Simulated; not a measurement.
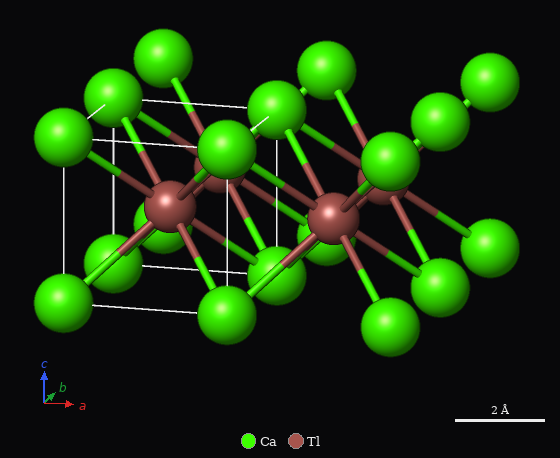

Reference structure: a symmetric starting cell of CaTl. Style: ball-and-stick. Shown: the cell of the calculation, repeated 2 × 2 × 1 with one cell outlined, slightly off an axis.

Computed with DFT PBE, scalar-relativistic, plane waves, PAW. (plane-wave cutoff 420 eV; k-point mesh 12 × 12 × 12; occupations gaussian; smearing width 0.1 eV; no spin polarisation)

Change: All lengths are scaled by +1.4 % (volume +4.4 %), the atoms keeping their fractional coordinates. No relaxation follows. The starting cell wasn't computed here and needn't be at equilibrium, so the pressure needn't be due to the change alone.

Input file:
```yaml
crystal:
  lattice:
    - [3.90255068, 0.0, 0.0]
    - [0.0, 3.90255068, 0.0]
    - [0.0, 0.0, 3.90255068]
  atoms:
    - { symbol: Ca, position: [0.0, 0.0, 0.0] }
    - { symbol: Tl, position: [0.5, 0.5, 0.5] }
basis:
  ecutwfc: 420
kpoints:
  mp_grid: { grid: [12, 12, 12] }
hamiltonian:
  xc: pbe
scf:
  occupations: { method: gaussian, width: 0.1 }
output:
  forces: true
  stress: true
  eigenvalues: true
```

Run as
```bash
dft run input.yaml --threads 1 --pin off --max-ram 1331MiB --backend cpu --events-out ev --progress --plain --runs-dir out
```

Q: Predict the response.

A: The pressure is 0.0 GPa (not all of it need come from the change, since the unchanged cell can be under pressure at this level too). All forces vanish by symmetry. Near-neighbour distances before and after: Ca–Tl 3.332 → 3.380 Å. The space group stays Pm-3m (No. 221).

Drawn alike, the variant:

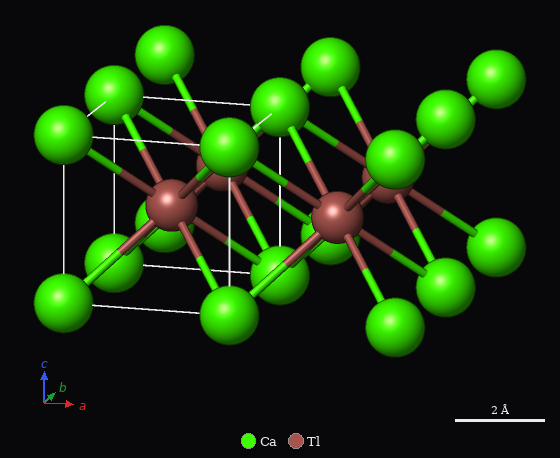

The PBE single point behind this (2 atoms in its input) needed 3.9 s of wall time on one thread (processor not recorded). The program was a development build.
